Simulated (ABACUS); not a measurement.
**Energy of CeN along an even scaling of the cell**

System: CeN (Fm-3m, 2 atoms in the cell).
Method: Kohn-Sham DFT of a periodic cell, PBE, PseudoDojo NC SR 0.4.1 PBE standard, lanthanides 3+ (f in core), spin-polarised (ABACUS 3.10.1).

The 7 runs differ only in the geometry, by an even scaling of the cell at fixed fractional positions. The structure derives from an entry of the Crystallography Open Database.

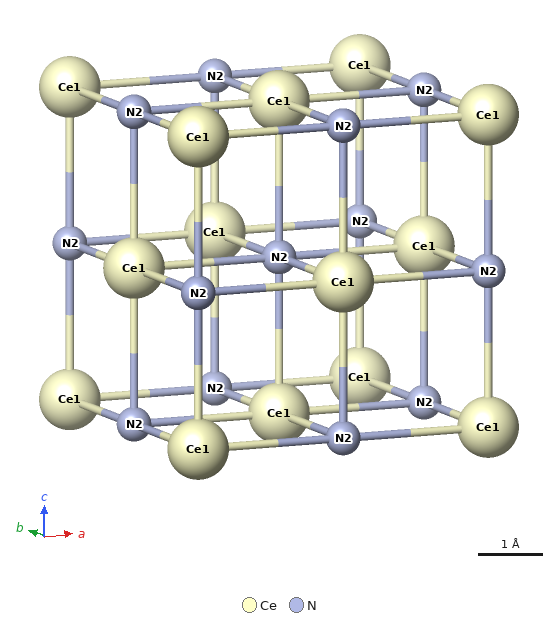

Figure 1. The structure of run 4 (ball-and-stick view of the cell 4 times as large as that of the calculation, set on its symmetry axes, seen slightly off an axis; atoms are numbered from 1 in the order of the input).

## Input of run 4
```
INPUT_PARAMETERS
suffix              CeN
calculation         scf
basis_type          pw
pseudo_dir          ./
symmetry            1
dft_functional      pbe
ecutwfc             84
pseudo_rcut         10
nspin               2
nbands              12
ks_solver           dav
smearing_method     fd
smearing_sigma      0.00367493
scf_thr             1e-08
scf_nmax            100
mixing_type         broyden
mixing_beta         0.4
cal_force           1
cal_stress          1
kpar                4
```

## File STRU of run 4
```
ATOMIC_SPECIES
Ce 140.1160 Ce.upf
N 14.0070 N.upf

LATTICE_CONSTANT
1.8897261246

LATTICE_VECTORS
0.0000000000 2.5055000000 2.5055000000
2.5055000000 0.0000000000 2.5055000000
2.5055000000 2.5055000000 0.0000000000

ATOMIC_POSITIONS
Direct

Ce
0.0
1
0.0000000000 0.0000000000 0.0000000000 1 1 1 mag 0

N
0.0
1
0.5000000000 0.5000000000 0.5000000000 1 1 1 mag 0
```

## File KPT of run 4
```
K_POINTS
0
Gamma
9 9 9 0 0 0
```

Command:
```bash
OMP_NUM_THREADS=1 mpirun -np 4 abacus > log
```

Lattice vectors (Å) and fractional positions of run 4:
```
   0.000000    2.505500    2.505500
   2.505500    0.000000    2.505500
   2.505500    2.505500    0.000000
Ce  0.000000  0.000000  0.000000
N   0.500000  0.500000  0.500000
```

Run 5 differs from it as follows:
```diff
-0.0000000000 2.5055000000 2.5055000000
-2.5055000000 0.0000000000 2.5055000000
-2.5055000000 2.5055000000 0.0000000000
+0.0000000000 2.5220931988 2.5220931988
+2.5220931988 0.0000000000 2.5220931988
+2.5220931988 2.5220931988 0.0000000000
```

## Results, with one run withheld

```tsv
run	volume per atom (Å³)	free energy per atom, from the lowest run given (meV)	pressure (GPa)
1	14.785	345.28	45.10
2	15.099	262.73	39.07
3	15.414	191.49	33.58
4	15.728	130.52	28.60
5	16.043	?	?
6	16.357	35.57	20.02
7	16.672	0.00	16.25
```

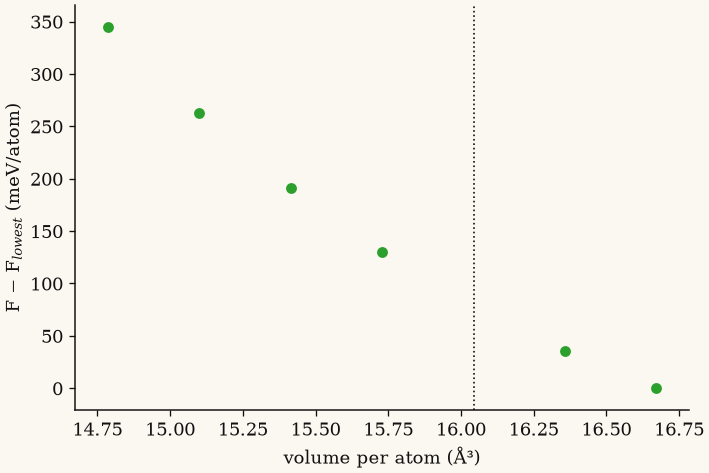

Figure 2. Free energy per atom of the runs given; the dotted line marks run 5.

Fit the runs given and predict run 5.

A cubic polynomial in V^(−2/3) (the Birch–Murnaghan form), fitted to the 6 runs given, misses them by at most 0.07 meV per atom. With x = V^(−2/3) − 0.15981 Å⁻², it reads F = 144.22 + 27303 x + 8.254e+05 x² + 1.0484e+06 x³ (meV per atom). At run 5 it gives 78.76 meV per atom, and the run itself gives 78.84. The slope of the fit gives a pressure −dF/dV of 24.10 GPa there, and the run prints 24.11 GPa. The fit has no minimum inside this range.

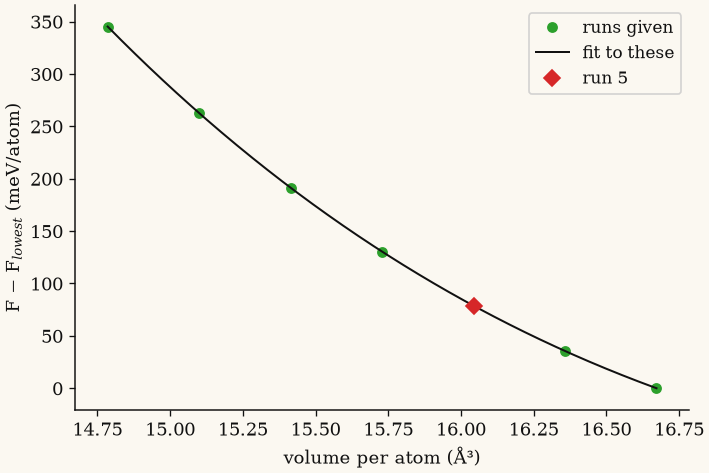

Figure 3. The fit and the withheld run.

## Some lines of the output (run 5)
```
[...]
 E_Fermi        1.0628585749         14.4609327868
 E_Fermi        1.0096414379         13.7368764925
 E_Fermi        1.0265691548         13.9671898965
 E_Fermi        1.0186892898         13.8599788334
 E_Fermi        1.0169765589         13.8366759336
 E_Fermi        1.0176364487         13.8456541948
 E_Fermi        1.0175931911         13.8450656447
 E_Fermi        1.0175670318         13.8447097295
 E_KS(sigma->0) -92.3678239427       -1256.7287174811
 E_Fermi        1.0175870481         13.8449820648
 final etot is -1256.7300947 eV
 EFERMI = 13.844982065 eV
 TOTAL-PRESSURE: 241.077643 KBAR
 !FINAL_ETOT_IS -1256.7300947391943282 eV
```

Notes: Points of doubt noted for this run: f electrons in core.

Run times: 7 timed runs behind this (PBE equation of state; inputs of 2 atoms) took 29 to 38 s of wall time each (median 34 s), on 4 MPI ranks of Intel Xeon Platinum 8259CL (Skylake/Cascade Lake). The hosts were shared, so the times are rough.
